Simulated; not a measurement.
```
CELL_PARAMETERS angstrom
8.96324 0.00000 0.00000
0.00000 -5.54826 0.00000
0.00000 0.00000 -4.89664
ATOMIC_POSITIONS crystal
Si 0.17697 0.84958 0.72445
Si 0.67697 0.34958 0.72445
Si 0.32303 0.65042 0.22445
Si 0.82303 0.15042 0.22445
Si 0.32303 0.34958 0.72445
Si 0.82303 0.84958 0.72445
Si 0.17697 0.15042 0.22445
Si 0.67697 0.65042 0.22445
N 0.21929 0.87645 0.38021
N 0.71929 0.37645 0.38021
N 0.28071 0.62355 0.88021
N 0.78071 0.12355 0.88021
N 0.28071 0.37645 0.38021
N 0.78071 0.87645 0.38021
N 0.21929 0.12355 0.88021
N 0.71929 0.62355 0.88021
O 0.00000 0.79018 0.77468
O 0.50000 0.29018 0.77468
O 0.00000 0.20982 0.27468
O 0.50000 0.70982 0.27468
```

Space group Cmc2₁.

Theory: DFT PBE, scalar-relativistic, plane waves, PAW.

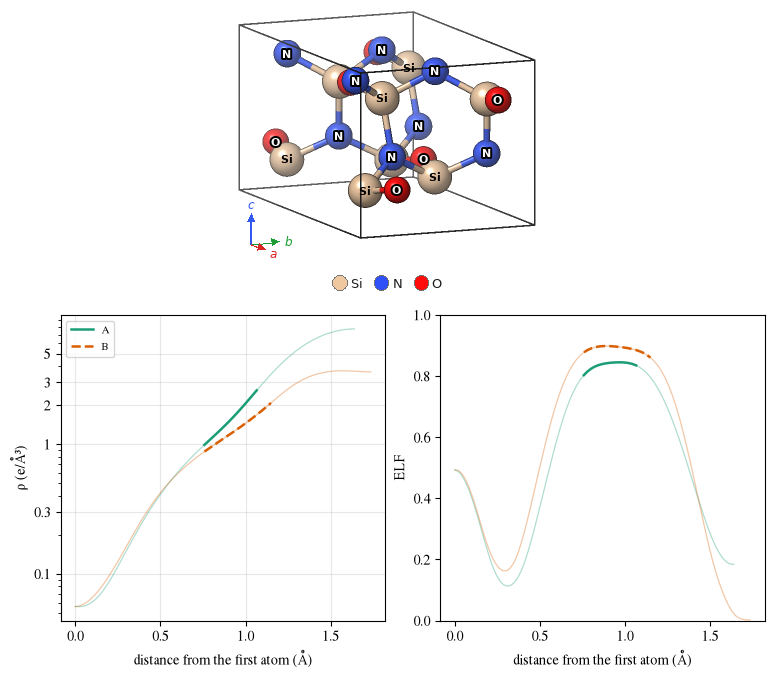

Si2N2O. Valence charge density (pseudo) and electron localisation function along straight lines between neighbouring atoms. Thin, pale parts lie inside the atomic spheres. The structure is drawn too.

Core electrons are frozen (PAW), and the valence fields are smoothed inside the atomic spheres.

### Which curve belongs to which contact (Si–N and Si–O)? The first atom named is at distance zero.

Curve A: Si–O (1.64 Å): ρ is about 1.2 e/Å³ halfway; the ELF peaks at about 0.85 between the atoms: a polar covalent bond. Curve B: Si–N (1.73 Å): the density is about 1.1 e/Å³ at the midpoint; the ELF peaks at about 0.90 between the atoms, as expected for a shared but strongly polarised pair.

A run of the PBE cell relaxation behind this (10 atoms in its input) took 54 s of wall time on 4 threads of AMD EPYC (Zen 3), with a peak memory of 0.56 GiB. Launch command: `dft run input.yaml --threads 4 --pin off --max-ram 12288MiB --backend cpu --events-out ev --progress --plain --runs-dir out`. The host was shared, and the program was a development build.
